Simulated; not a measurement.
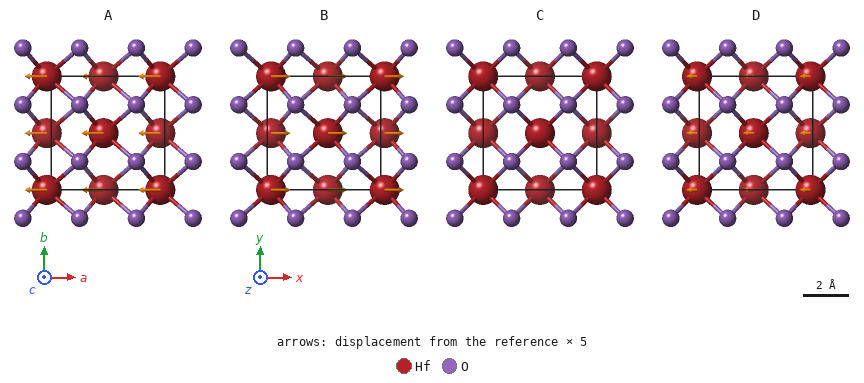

A scan of crystalline HfO₂ (Fm-3m): the whole Hf sublattice is shifted rigidly, along Cartesian [1 0 0], all else fixed. The picture is a ball-and-stick view of the conventional cell (4 times the calculation's cell), seen along the c axis. Orange arrows: displacements from the reference. Lengths and directions refer to the drawn axes.

These are results of DFT PBE, scalar-relativistic, plane waves, PAW, not measurements. Set-up: plane-wave cutoff 420 eV; k-point mesh 8 × 8 × 8; occupations gaussian; smearing width 0.05 eV; no spin polarisation. Energies (free energies at the smearing named) are counted from the cell as listed in its source, which wasn't relaxed.

Question: Order these geometries by energy, lowest first.

Answer: Lowest first: C (the displacement 0.00 Å, 0.0 meV/cell), D (the displacement −0.10 Å, 22.1 meV/cell), B (the displacement 0.175 Å, 74.1 meV/cell), A (the displacement −0.20 Å, 100.2 meV/cell). Over the whole scan: the lowest computed point lies at the displacement 0.00 Å (0.0 meV/cell). The end points stand at 100.2 meV/cell (−0.20 Å) and 100.2 meV/cell (0.20 Å). A fit over the points gives a curvature at zero of about 4.3 eV/Å² per cell. The well is symmetric. At the highest point the shortest interatomic distance is 2.11 Å, against 2.21 Å in the reference. The distortion takes the space group from Fm-3m to I4mm.

Run times: 9 of the runs behind this (PBE single point; inputs of 3 atoms) took 1.4 to 12 s of wall time each (median 7.5 s), on one thread of Intel Xeon Platinum 8259CL (Skylake/Cascade Lake) or Intel Xeon at 2.5 GHz (Skylake/Cascade Lake). Launch command: `dft run input.yaml --threads 1 --pin off --max-ram 2560MiB --backend cpu --events-out ev --progress --plain --runs-dir out`. The hosts were shared with other jobs. The program was a development build.
